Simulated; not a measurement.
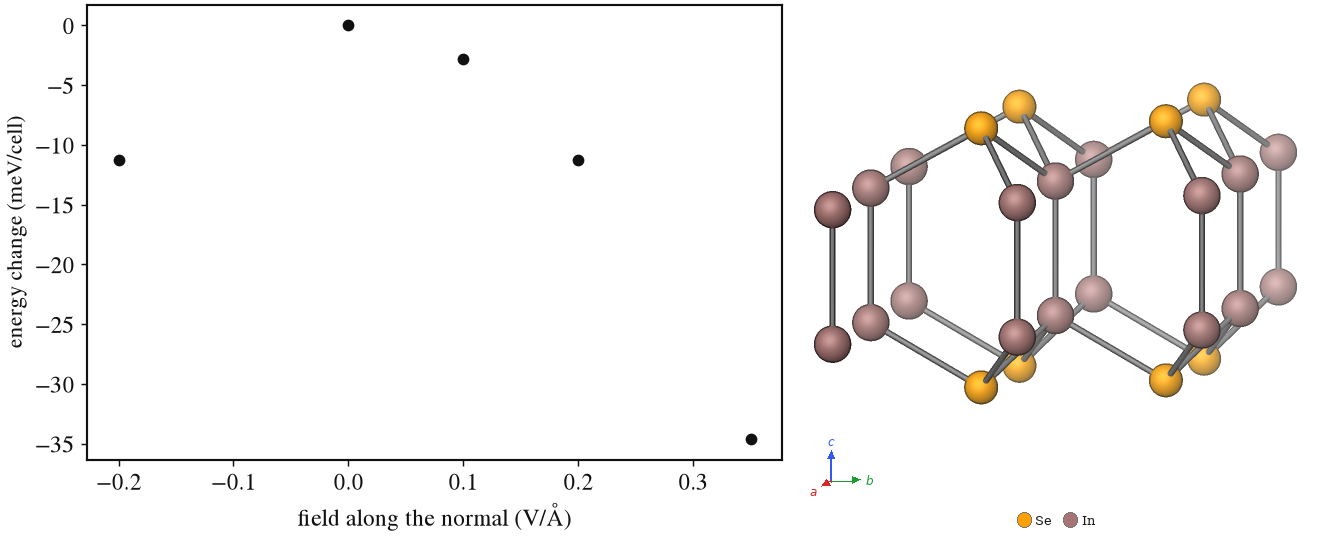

The figure shows the energy change against field along the normal for InSe (a slab or sheet, periodic in two directions). The slab (repeated in the plane, vacuum cut away) is drawn beside the plot.

Structure:
```xyz
4
Lattice="4.0266 0.0000 0.0000 -2.0133 3.4872 0.0000 0.0000 0.0000 36.7226" Properties=species:S:1:pos:R:3 pbc="T T T"
Se    0.0000    2.3248   15.6685
In    0.0000    0.0000   16.9640
In    0.0000    0.0000   19.7586
Se    0.0000    2.3248   21.0540
```

Method: a free-standing sheet in an external electric field along +c, atoms held, the sheet is isolated along c, plane waves with PAW datasets, Γ-centred k mesh. Level: PBE with D3(BJ), no spin polarisation.

```csv
setting,value
wave cutoff,420 eV
k mesh,12×12×1
occupations,Gaussian
smearing width,0.02 eV
cell kind,slab
boundary,isolated
```

What polarisability and permanent dipole follow from the curve?

Answer. A parabola through the points at small field, E = −pF − αF²/2, gives a polarisability α of 0.57 e·Å²/V per cell and a dipole p of 0.000 e·Å, zero within the fit.

How does the energy change depend on the field?

Answer. Among the computed points it is highest at 0.00 V/Å and falls on both sides, to −11.30 meV/cell at −0.20 V/Å and −34.60 meV/cell at 0.35 V/Å, as the field polarises the system.

Limits of the calculation: xc potential rough in thin density.

Run times: 4 timed runs behind this (PBE+D3(BJ) single point; inputs of 4 atoms) took 29 to 33 s of wall time each, on 2 threads of Intel Xeon Platinum 8259CL (Skylake/Cascade Lake). Launch command: `dft run input.yaml --threads 2 --pin off --max-ram 5120MiB --backend cpu --events-out ev --progress --plain --runs-dir out`. The hosts were shared, and the program was a development build.
